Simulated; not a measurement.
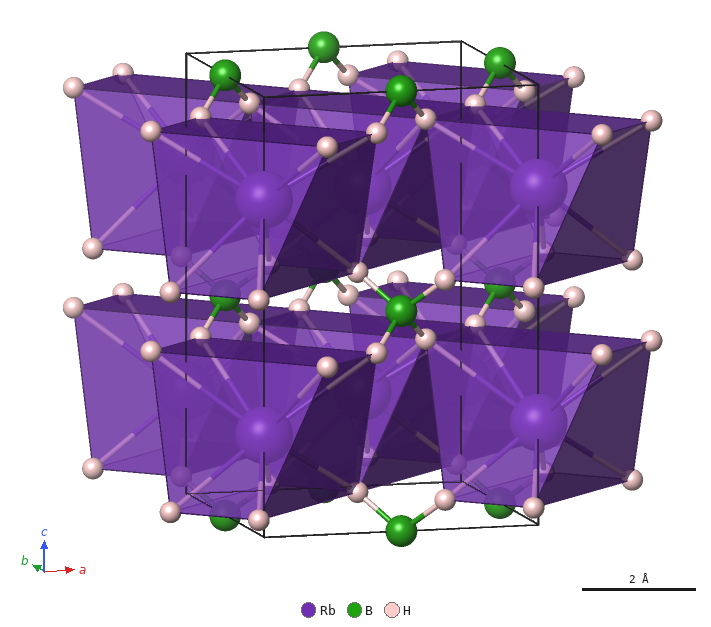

Figure: polyhedral view slightly off an axis. The outline marks the conventional unit cell. Some atoms of the next cells are drawn as well. Cell: a = 5.07 Å, b = 5.07 Å, c = 7.92 Å, α = 90.00°, β = 90.00°, γ = 90.00°.

Origin: a measured structure from the Crystallography Open Database, scaled to 104.1 % of the listed volume; unrelaxed. It was the input of a calculation with the program.

Question: Notes on the structure:

Answer: This is RbBH₄. The lattice is body-centred tetragonal and the space group I-42m (No. 121). It has 24 atoms to the cell (4 Rb, 4 B, 16 H). Rb bonds to eight H at about 2.3 to 2.5 Å. Each B atom is coordinated by four H in a tetrahedral arrangement at about 1.1 Å. The H atoms are each bonded to two Rb and one B (about 2.3 to 2.5 Å to Rb, 1.1 Å to B). The bonds build a three-dimensional framework.

Run with DFT, PAW plane waves, PBE and these settings: a cutoff energy of 420 eV, k-points about 0.23 Å⁻¹ apart, Fermi-Dirac smearing of 0.1 eV, no spin polarisation.

Question: Does it come out as a metal, or with a gap?

Answer: An insulator at this level, with a gap of 5.54 eV on the k-mesh.

Question: How are the electrons shared out in a Bader analysis?

Answer: Rb +0.81 e; B +1.81 e; H -0.65 e.

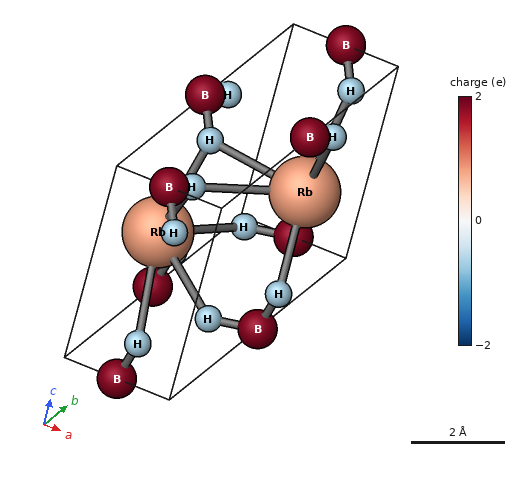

The atoms coloured by those charges. The run's cell of 12 atoms is drawn, so axes and origin can differ from the first picture.

Question: Do the forces and the stress vanish for this geometry?

Answer: No. The largest force is 2.66 eV/Å, on H. The pressure is 29.8 GPa, so the cell would expand.

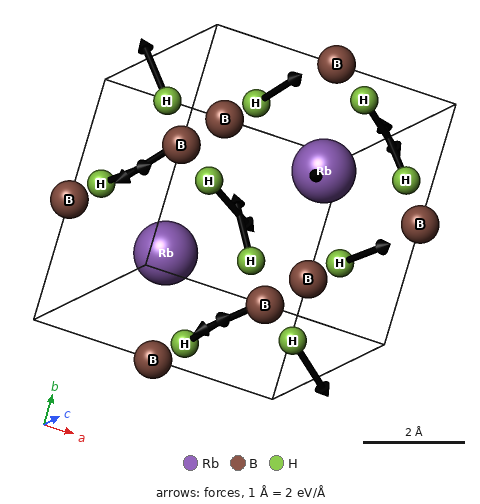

The forces as arrows. The run's cell of 12 atoms is drawn, so axes and origin can differ from the first picture.

The run behind this (12 atoms in its input) took 3.2 min (wall time) on one thread (processor not recorded). The program was a development build.
